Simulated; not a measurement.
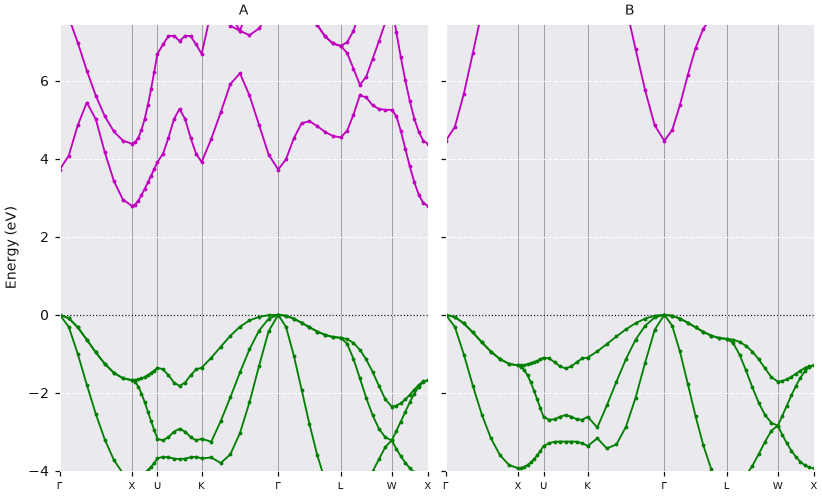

Band structures of two compounds with space group Fm-3m and 2 atoms in the cell that differ in one element, each in its own cell. Zero is the valence-band top, or the Fermi level for a metal. DFT, PBE, PAW with the program's default frozen-core files, scalar-relativistic, no spin polarisation.

Which panel is which compound? They are MgO and MgS.

Answer. A is MgS; B is MgO. Gaps along the path: MgO 4.46 eV (direct), at 9.6 Å³ per atom; MgS 2.79 eV (indirect), at 17.6 Å³ per atom. Going from O to the heavier S narrows the gap by 1.67 eV.

Run times: of two timed runs behind this (inputs of 2 atoms), the shorter needed 10 s of wall time and the longer 13 s, on one thread (processor not recorded). The program was a development build.
